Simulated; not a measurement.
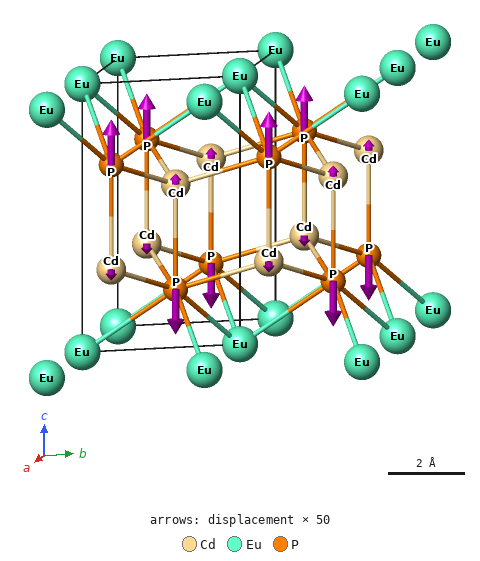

A relaxation of solid EuCd₂P₂ (set up in P-3m1). The starting structure is drawn; purple arrows show the displacements (the part carried along by the change of the cell is left out), 50 times their true length.

A ball-and-stick model of the cell of the calculation, repeated 2 × 2 × 1 with one cell outlined, seen slightly off an axis.

The calculation used DFT PBE, scalar-relativistic, plane waves, PAW. Set-up: plane-wave cutoff 420 eV; k-point mesh 9 × 9 × 4; occupations gaussian; smearing width 0.05 eV; collinear spin; cell and atoms relaxed; force threshold 0.005 eV/Å; at most 80 steps.

Atoms of which element are displaced furthest, and by how much?

Phosphorus: up to 0.024 Å, against 0.006 Å for cadmium.

What did the optimiser do to the structure, and how much energy did it gain?

After 3 accepted moves (4 points after the start) the energy has fallen by 0.9 meV per atom. Largest force component: 0.12 eV/Å at the start, 0.0033 eV/Å at the end. Pressure: −0.15 GPa at the start and 0.01 GPa at the end. At 1 point the geometry stayed and the basis and grid were re-selected for the new cell (energy shift of 0.1 meV per atom at most each time). The largest moves relative to the cell, 0.024 Å, are those of P atoms. Largest moves by element: P 0.024 Å, Cd 0.006 Å. Eu stays in place. The volume changes by −0.7 %, with a = b 4.354 → 4.359 Å (+0.1 %), c 7.156 → 7.094 Å (−0.9 %). Near-neighbour distances that change, for instance: Eu–P 3.073 → 3.053 Å, Cd–P 2.644 → 2.650 Å, Cd–P 2.801 → 2.807 Å. The space group stays P-3m1 (No. 164).

Limits of the set-up: 4f states are treated without a Hubbard U.

Run time: the PBE cell relaxation behind this (5 atoms in its input) needed 18 s of wall time on 8 threads of Arm Neoverse V2, with a peak memory of 0.77 GiB. Launch command: `dft run input.yaml --threads 8 --pin off --max-ram 14336MiB --backend cpu --events-out ev --progress --plain --runs-dir out`. The host was shared, and the program was a development build.
